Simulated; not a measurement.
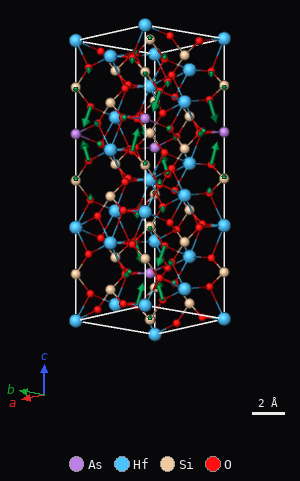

This is a relaxation of a defect cell of composition Hf5Si6AsO24 (cell charge +1). The starting structure is drawn; green arrows show the displacements, magnified 30 times.

A ball-and-stick model of the conventional cell (2 times the calculation's cell), seen from a free direction. Lengths and directions refer to the drawn axes.

Method: DFT PBEsol, scalar-relativistic, plane waves, PAW. (plane-wave cutoff 420 eV; k-point mesh 2 × 2 × 2; occupations gaussian; smearing width 0.02 eV; no spin polarisation; atoms relaxed in a fixed cell; force threshold 0.03 eV/Å; at most 40 steps)

### Atoms of which element are displaced furthest, and by how much?

Oxygen: up to 0.052 Å, against 0.011 Å for silicon.

### What happened in the run?

Over 3 geometry steps the energy falls by 70.4 meV per cell of the calculation. Largest force component: 0.71 eV/Å at the start, 0.03 eV/Å at the end. The largest moves, 0.052 Å, are those of O atoms. Largest moves by element: O 0.052 Å, Si 0.011 Å, Hf 0.004 Å. As stays in place. The lattice vectors keep their values. Some distances before and after: O–Si 1.648 → 1.661 Å, As–O 2.118 → 2.106 Å, Hf–O 2.251 → 2.240 Å, O–Si 1.629 → 1.640 Å. Bond angles that change, for instance: Hf–O–Si 149.7° → 146.8°, O–Si–O 97.6° → 94.7°. The run took 13 s on 8 threads of AMD EPYC 9B14 (Zen 4), with other jobs on the host, peak memory 1.7 GiB.

Limits of the set-up: the periodic images lie only 6.6 Å apart, so the values are limited by the cell's size; the cell is charged, on a uniform background, and energies carry no finite-size correction.
